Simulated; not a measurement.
Given this structure:

```cif
data_structure
_symmetry_space_group_name_H-M 'F m -3 m'
_symmetry_Int_Tables_number 225
_cell_length_a 5.1392
_cell_length_b 5.1392
_cell_length_c 5.1392
_cell_angle_alpha 90.000
_cell_angle_beta 90.000
_cell_angle_gamma 90.000
_cell_volume 135.73
loop_
_atom_site_label
_atom_site_type_symbol
_atom_site_symmetry_multiplicity
_atom_site_Wyckoff_symbol
_atom_site_fract_x
_atom_site_fract_y
_atom_site_fract_z
_atom_site_occupancy
Zr1 Zr 4 a 0.00000 0.00000 0.00000 1
S1 S 4 b 0.50000 0.00000 0.00000 1
```

### What does this file describe?

The material is ZrS. It belongs to space group Fm-3m (No. 225) and has a face-centred cubic lattice. It adopts the structure known as rock salt (NaCl type). The cell comprises 4 formula units: 4 Zr, 4 S. Zr is coordinated by six S in an octahedral arrangement at 2.57 Å. Each S has six Zr in an octahedral arrangement at 2.57 Å. Some metal-metal contacts may not be counted. The bonds build a three-dimensional framework.

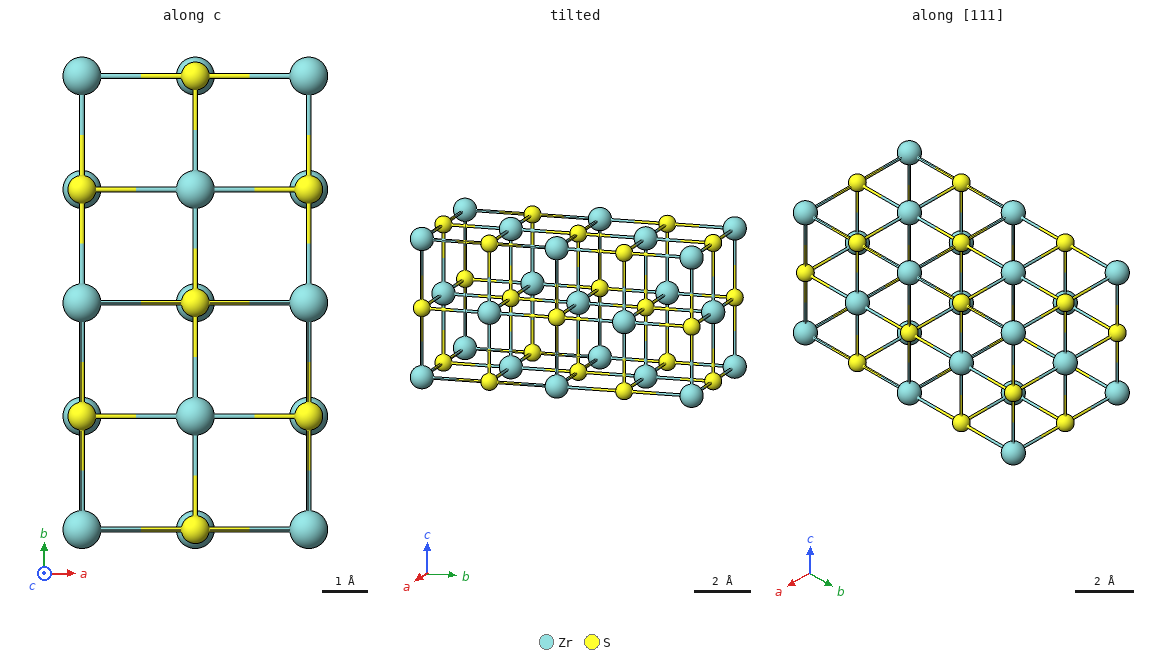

A ball-and-stick rendering, viewed along the c axis, slightly off an axis and along [111]. Shown are 1×2×1 repeats of the conventional unit cell, one of them outlined in solid lines.

It goes back to a structure as deposited in the Crystallography Open Database. The cell was then strained or its atoms displaced on purpose. A calculation with the program used it as input.

At this level of theory the cell isn't at rest (compressed, at 8 GPa), so its distances can differ from those at equilibrium, the more so the softer the solid.

Time and hardware: the PBE elastic-constant run behind this (2 atoms in its input) needed 2.4 min on one thread of Intel Xeon at 2.5 GHz (Skylake/Cascade Lake), with a peak memory of 0.51 GiB. Launch command: `dft run input.yaml --threads 1 --pin off --max-ram 3072MiB --backend cpu --events-out ev --progress --plain --runs-dir out`. The host was shared, and the program was a development build.
